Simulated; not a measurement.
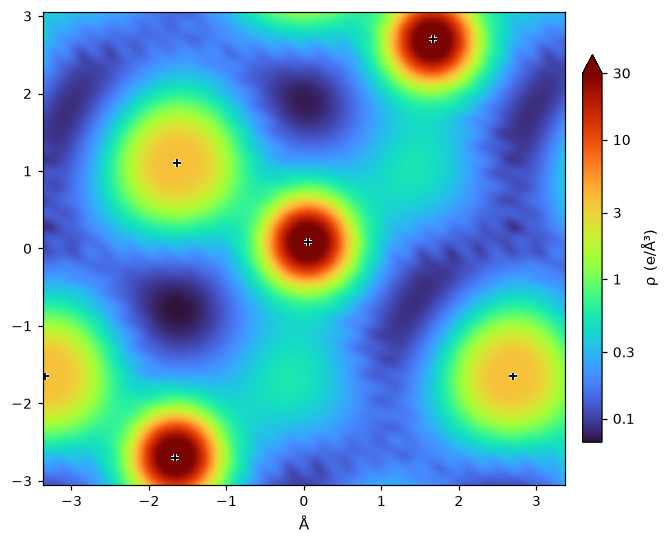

The valence electron density on a plane through atoms (crosses mark nuclei in the plane).

All numbers below come from DFT PBE, scalar-relativistic, plane waves, PAW.

Candidates:
A. NaZr₈S₁₆ (cell charge +1, with a compensating background) (cell with a defect), a = 9.30 Å, b = 9.30 Å, c = 9.75 Å, α = 116.71°, β = 116.71°, γ = 93.27°. 
B. LiAl₄Ga₄N₈ (cell with a defect), a = 6.04 Å, b = 6.04 Å, c = 6.34 Å, α = 105.22°, β = 105.22°, γ = 116.66°. The program warned that a starting moment wasn't kept; spin-polarised, but the moments vanished.

### Which system is this?

Candidate B: LiAl₄Ga₄N₈ on the (001) plane of the calculation cell, which holds Ga and N.

Of two timed runs behind this (PBE relaxation), the shorter took 37 s of wall time and the longer 52 s, on 4 threads of Intel Xeon Platinum 8259CL (Skylake/Cascade Lake). Shared hosts; development build.
